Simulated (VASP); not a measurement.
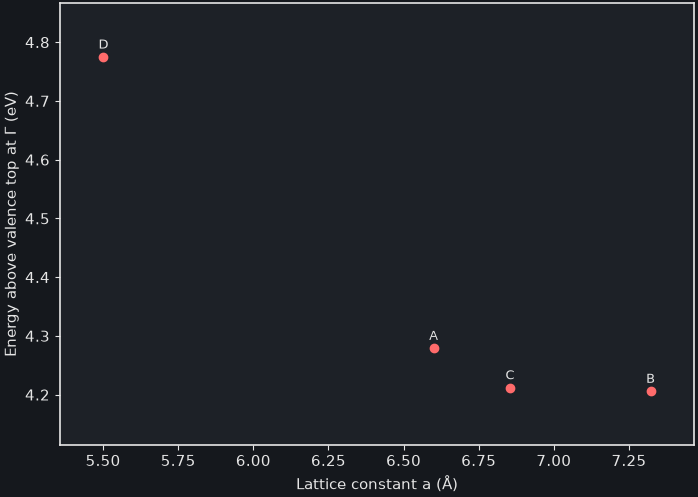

Lowest conduction level at Γ, counted from the valence-band top at Γ, for four rocksalt crystals against the lattice constant, each in its database cell. All by VASP with PBEsol, without spin-orbit coupling, no moments; potentials: VASP PAW PBE potentials, release 64 (Br, Li_sv); VASP PAW PBE potentials, release 64 (Br, K_sv); VASP PAW PBE potentials, release 64 (Rb_sv, Br); VASP PAW PBE potentials, release 64 (Cs_sv, Br).

**Which letter is which compound? They are RbBr, CsBr, LiBr and KBr.**

A is KBr; B is CsBr; C is RbBr; D is LiBr.

**How does the value at Γ change from Li to Cs?**

LiBr 4.78, KBr 4.28, RbBr 4.21 and CsBr 4.21 eV: it falls by 0.57 eV overall, and KBr and RbBr and RbBr and CsBr lie too close to rank.

| compound | a (Å) | k mesh | Γ (eV) |
| --- | --- | --- | --- |
| LiBr | 5.501 | 8×8×8 | 4.78 |
| KBr | 6.600 | 7×7×7 | 4.28 |
| RbBr | 6.854 | 7×7×7 | 4.21 |
| CsBr | 7.322 | 6×6×6 | 4.21 |

The PAW data sets were made with another functional. LDA, GGA and most meta-GGA functionals understate gaps. Spin-orbit coupling is left out, which matters for Cs and Br. The usual form of CsBr is CsCl-type. The cells aren't all at rest for this functional, so they lie at different pressures.

Wall time of the runs with 2 atoms in the input: PBEsol single point (3 runs), 12 to 20 s each; PBEsol band structure, 65 s. They ran on one MPI rank of various AMD EPYC and Intel Xeon processors. Launch command: `mpirun -np 1 vasp_std > vasp.out`. The times give a sense of scale, and aren't a controlled comparison. The hosts were shared with other jobs.
